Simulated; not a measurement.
Input

```
crystal:
  lattice:
    - [0.0, 2.034518, 2.034518]
    - [2.034518, 0.0, 2.034518]
    - [2.034518, 2.034518, 0.0]
  atoms:
    - { symbol: Al, position: [0.5, 0.5, 0.5] }
    - { symbol: "N", position: [0.0, 0.0, 0.0] }
hamiltonian:
  xc: pbe
  pseudopotentials: { kind: paw }
kpoints:
  mp_grid: { grid: [11, 11, 11] }
scf:
  occupations: { method: gaussian, width: 0.03 }
output:
  forces: true
  stress: true
  eigenvalues: true
  write_density: true
  write_potential: true
  elf: true
  volumetric_format: npy
```

Run with:

```sh
dft run input.yaml --threads 2 --pin off --max-ram 5632MiB --backend cpu --events-out ev --progress --plain --runs-dir out
```

Below, planes, directions and counts refer to the conventional cell (a = 4.07 Å, b = 4.07 Å, c = 4.07 Å, α = 90.00°, β = 90.00°, γ = 90.00°).

Space group Fm-3m; a cell that goes back to a database of computed crystals (as listed there, or changed since), not necessarily the ambient phase.

All numbers below come from Kohn-Sham DFT of a periodic cell, PBE, built-in PAW.

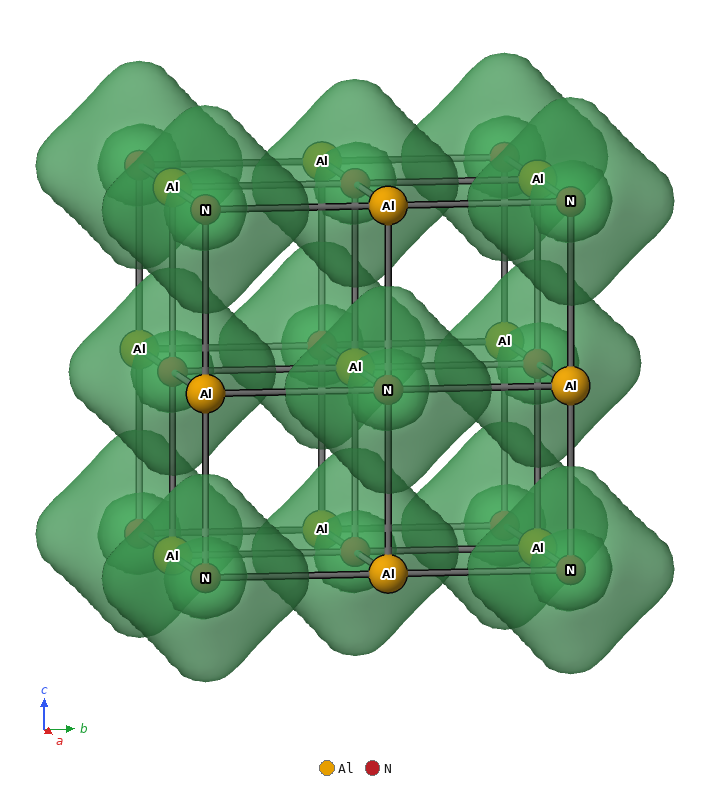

AlN. Isosurface of the electron localisation function at 0.7 (green), seen slightly off an axis. Core shells and regions of very low density are left out. Sticks mark near contacts.

Core electrons are frozen (PAW), and the valence fields are smoothed inside the atomic spheres.

> Identify the bonds, lone pairs and shells in this picture.

At this value the surface marks out four regions on N in which the atom's valence shell and bonds are merged, counted in one cell of 8 atoms. Any copies at cell faces, edges or corners count once.

Values along some short contacts:
Al–N (2.03 Å): the ELF peaks at about 0.85 in the valence shell of N, 0.8 Å from its nucleus, and is about 0.80 at the midpoint.

> Does the calculation make it a metal, or give it a gap?

It is gapped, with a Kohn–Sham gap of 4.6 eV at the computed k-points, an upper bound to the gap of this method.

The PBE single point behind this (2 atoms in its input) took 0.65 s of wall time on 2 threads of Arm Neoverse V1, with a peak memory of 0.25 GiB. The host was shared, and the program was a development build.
